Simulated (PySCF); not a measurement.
## BeSe: 7 runs along one coordinate

System: BeSe (2 atoms in the cell).
Method: Kohn-Sham DFT of a periodic cell in Gaussian orbitals, revPBE, DZVP-MOLOPT-SR/GTH-PBE, no spin polarisation (PySCF 2.14.0).

The 7 runs differ only in the geometry, by an even scaling of the cell at fixed fractional positions. The structure derives from an entry of the Crystallography Open Database.

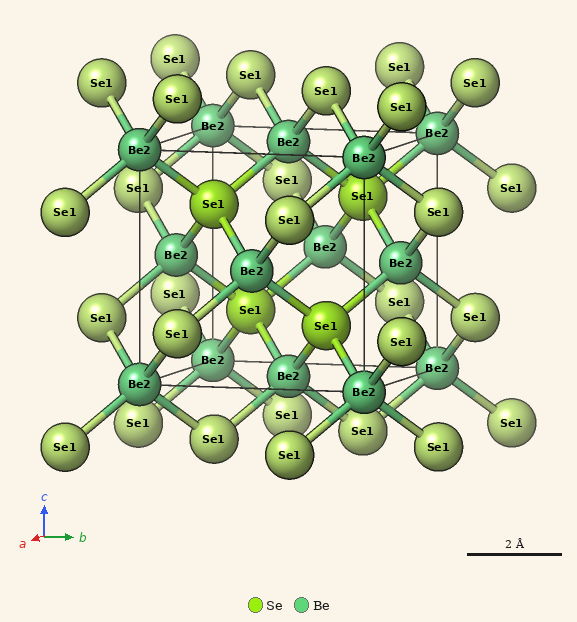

Figure 1. The structure of run 4 (ball-and-stick view of the cell 4 times as large as that of the calculation, set on its symmetry axes, seen slightly off an axis; neighbours outside the cell are drawn fainter; atoms are numbered from 1 in the order of the input). An atom can appear more than once, as a periodic image.

## Input of run 4
```python
import json
import numpy as np
from pyscf.pbc import gto, scf, dft, df

cell = gto.Cell()
cell.basis = {'Be': 'DZVP-MOLOPT-SR-GTH-q4', 'Se': 'DZVP-MOLOPT-SR-GTH-q6'}
cell.pseudo = {'Be': 'GTH-PBE-q4', 'Se': 'GTH-PBE-q6'}
cell.fromfile('POSCAR', format='poscar')
cell.ke_cutoff = 400  # hartree
cell.exp_to_discard = 0.02
cell.precision = 1e-08
cell.space_group_symmetry = True
cell.symmorphic = False
cell.max_memory = 5040  # MB
cell.verbose = 4
cell.build()

res = {}
kpts = cell.make_kpts([2, 2, 2], space_group_symmetry=True, time_reversal_symmetry=True)
cell.space_group_symmetry = False  # the mesh holds the operations; no search on the supercells of the integral code
mf = dft.KRKS(cell, kpts, xc='GGA_X_PBE_R,GGA_C_PBE')
mf = mf.multigrid_numint()
mf = mf.smearing(sigma=0.00183747, method='fermi')  # hartree
mf.conv_tol = 1e-07
mf.max_cycle = 60

mf.kernel()
res.update(converged=bool(mf.converged), e_tot=mf.e_tot, nelec=cell.nelectron, nao=cell.nao, mesh=list(map(int, cell.mesh)), a=cell.lattice_vectors().tolist(), coords=cell.atom_coords().tolist(),
           mo_energy=[np.real(x).tolist() for x in mf.mo_energy], mo_occ=[np.real(x).tolist() for x in mf.mo_occ])
res.update(e_free=mf.e_free, e_zero=mf.e_zero)
res.update(kpts=kpts.kpts_scaled_ibz.tolist(), weights=kpts.weights_ibz.tolist())
res['parts'] = {k: float(np.real(v)) for k, v in mf.scf_summary.items() if np.isscalar(v)}
json.dump(res, open('results.json', 'w'))
if not mf.converged:
    raise SystemExit('SCF not converged')

print('levels (eV)')
for i, kp in enumerate(res['kpts'][:40]):
    print('k %7.4f %7.4f %7.4f  ' % tuple(kp), ' '.join('%.3f' % (x * 27.211386) for x in res['mo_energy'][i][:10]))

mf = mf.to_khf()  # unfold to the whole mesh
kpts = mf.kpts
# Mulliken populations
dm, s = np.asarray(mf.make_rdm1()), np.asarray(mf.get_ovlp())
sites = cell.aoslice_by_atom()[:, 2:]
tot = np.einsum('kij,kji->i', dm, s).real / len(kpts)
res['mulliken'] = [cell.atom_charge(i) - tot[a0:a1].sum() for i, (a0, a1) in enumerate(sites)]
print('Mulliken charges', np.round(res['mulliken'], 5))
res['done'] = True
json.dump(res, open('results.json', 'w'))
```

## File POSCAR of run 4
```
BeSe
1.0
    0.0000000000      2.5350000000      2.5350000000
    2.5350000000      0.0000000000      2.5350000000
    2.5350000000      2.5350000000      0.0000000000
Se Be
1 1
Direct
    0.7500000000      0.7500000000      0.7500000000
    0.0000000000      0.0000000000      0.0000000000
```

Command:
```bash
OMP_NUM_THREADS=4 python -u run.py > log
```

Run 3 differs from it as follows:
```diff
-    0.0000000000      2.5350000000      2.5350000000
-    2.5350000000      0.0000000000      2.5350000000
-    2.5350000000      2.5350000000      0.0000000000
+    0.0000000000      2.5179860645      2.5179860645
+    2.5179860645      0.0000000000      2.5179860645
+    2.5179860645      2.5179860645      0.0000000000
```

## Results, with one run withheld

| run | volume per atom (Å³) | free energy per atom, from the lowest run given (meV) | gap on the mesh (eV) |
| --- | --- | --- | --- |
| 1 | 15.313 | 226.82 | 3.18 |
| 2 | 15.639 | 175.35 | 3.24 |
| 3 | 15.965 | ? | ? |
| 4 | 16.290 | 90.17 | 3.35 |
| 5 | 16.616 | 55.52 | 3.40 |
| 6 | 16.942 | 25.57 | 3.44 |
| 7 | 17.268 | 0.00 | 3.48 |

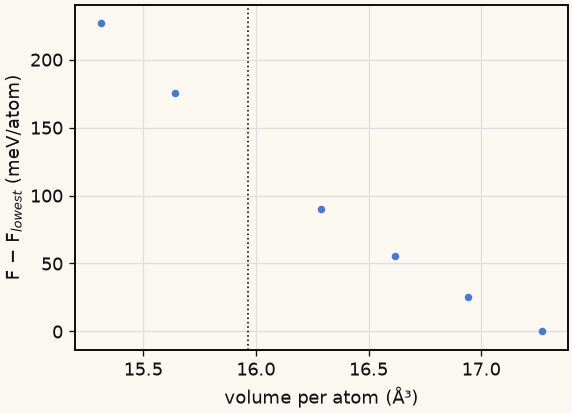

Figure 2. Free energy per atom of the runs given; the dotted line marks run 3.

Estimate the energy of run 3 from the others.

A cubic polynomial in V^(−2/3) (the Birch–Murnaghan form), fitted to the 6 runs given, misses them by at most 0.03 meV per atom. With x = V^(−2/3) − 0.15542 Å⁻², it reads F = 86.713 + 17740 x + 4.5385e+05 x² − 7.0504e+05 x³ (meV per atom). At run 3 it gives 129.91 meV per atom, and the run itself gives 129.96. The fit has no minimum inside this range. The gap on the mesh goes, without turning, from 3.18 eV in run 1 to 3.48 eV in run 7; run 3 has 3.30 eV. These are gaps of this functional on this mesh, which can miss the band edges; they aren't the measured gap.

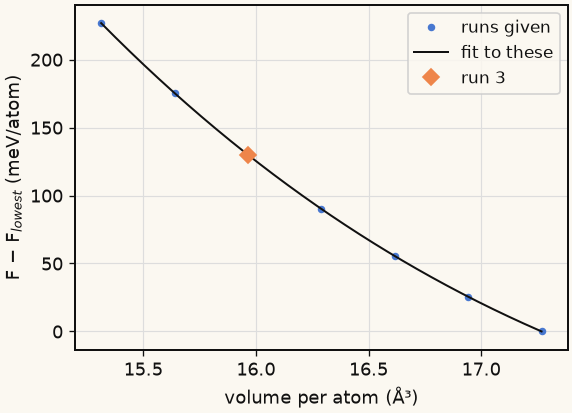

Figure 3. The fit and the withheld run.

## Output (run 3)
```
Discarded 0 diffused primitive functions, 0 contracted functions
time reversal: True
k-points in IBZ                         weights
  0:  0.000000,  0.000000,  0.000000    1/8
  1:  0.500000,  0.500000,  0.000000    3/8
  2:  0.500000,  0.500000,  0.500000    4/8

******** <class 'pyscf.pbc.scf.smearing.SmearingKsymAdaptedKRKS'> ********
method = SmearingKsymAdaptedKRKS
initial guess = minao
damping factor = 0
level_shift factor = 0
DIIS = <class 'pyscf.scf.diis.CDIIS'>
diis_start_cycle = 1
diis_space = 8
diis_damp = 0
SCF conv_tol = 1e-07
SCF conv_tol_grad = None
SCF max_cycles = 60
direct_scf = True
direct_scf_tol = 1e-13

******** PBC SCF flags ********
N kpts (BZ) = 8
N kpts (IBZ) = 3
Exchange divergence treatment (exxdiv) = ewald
    madelung (= occupied orbital energy shift) = 0.24088740591523283
    Total energy shift due to Ewald probe charge = -1/2 * Nelec*madelung = -1.20443702958
DF object = <pyscf.pbc.df.fft.FFTDF object>
XC functionals = GGA_X_PBE_R,GGA_C_PBE
small_rho_cutoff = 0
Uniform grid, mesh = [63 63 63]
Set gradient conv threshold to 0.000316228
nelec by numeric integration = 10.009573276607648
init E= -24.371638307407
    sigma = 0.00183747  Optimized mu = 0.285675809402  entropy = 3.00438260995e-13
nelec by numeric integration = 10.0000000000026
    Total E(T) = -24.1174904806924  Free energy = -24.1174904806924  E0 = -24.1174904806924
cycle= 1 E= -24.1174904806924  delta_E= 0.254  |g|= 0.047  |ddm|= 4.82
    sigma = 0.00183747  Optimized mu = 0.304128445815  entropy = 1.8919966099e-13
nelec by numeric integration = 10.000000000002768
    Total E(T) = -24.1181823046933  Free energy = -24.1181823046933  E0 = -24.1181823046933
cycle= 2 E= -24.1181823046933  delta_E= -0.000692  |g|= 0.0197  |ddm|= 0.339
    sigma = 0.00183747  Optimized mu = 0.30317553841  entropy = 3.10886798602e-13
nelec by numeric integration = 10.000000000002746
    Total E(T) = -24.1182712229042  Free energy = -24.1182712229042  E0 = -24.1182712229042
cycle= 3 E= -24.1182712229042  delta_E= -8.89e-05  |g|= 0.00793  |ddm|= 0.0941
    sigma = 0.00183747  Optimized mu = 0.302885410998  entropy = 2.45466067526e-13
nelec by numeric integration = 10.000000000002746
    Total E(T) = -24.1182912746779  Free energy = -24.1182912746779  E0 = -24.1182912746779
cycle= 4 E= -24.1182912746779  delta_E= -2.01e-05  |g|= 0.000254  |ddm|= 0.0313
    sigma = 0.00183747  Optimized mu = 0.302935052282  entropy = 2.4793853123e-13
nelec by numeric integration = 10.00000000000275
    Total E(T) = -24.1182912963261  Free energy = -24.1182912963261  E0 = -24.1182912963261
cycle= 5 E= -24.1182912963261  delta_E= -2.16e-08  |g|= 1.25e-06  |ddm|= 0.00107
    sigma = 0.00183747  Optimized mu = 0.302935862722  entropy = 2.47955524643e-13
nelec by numeric integration = 10.000000000002746
    Total E(T) = -24.1182912963266  Free energy = -24.1182912963266  E0 = -24.1182912963266
Extra cycle  E= -24.1182912963266  delta_E= -4.44e-13  |g|= 3.79e-07  |ddm|= 9.11e-06
converged SCF energy = -24.1182912963266
levels (eV)
k  0.0000  0.0000  0.0000   -93.736 -7.650 6.591 6.591 6.591 11.537 11.659 11.659 11.659 21.478
k  0.5000  0.5000  0.0000   -93.736 -5.534 1.049 3.603 3.603 9.887 10.764 19.229 19.229 23.056
k  0.5000  0.5000  0.5000   -93.736 -6.087 0.331 5.369 5.369 11.151 13.097 13.097 19.555 22.240
Mulliken charges [-0.31254  0.31254]
```

Notes: Points of doubt noted for this run: coarse mesh. The mesh needn't hold the band edges, so the true gap of this method can differ. The k-point mesh may be coarse for a cell of this size, so the results may not be converged.

Run times: 7 timed runs behind this (inputs of 2 atoms) needed 1.7 to 2.1 min of wall time each (median 1.8 min), on 4 threads of Arm Neoverse V2. The hosts were shared with other jobs, which can slow a run.
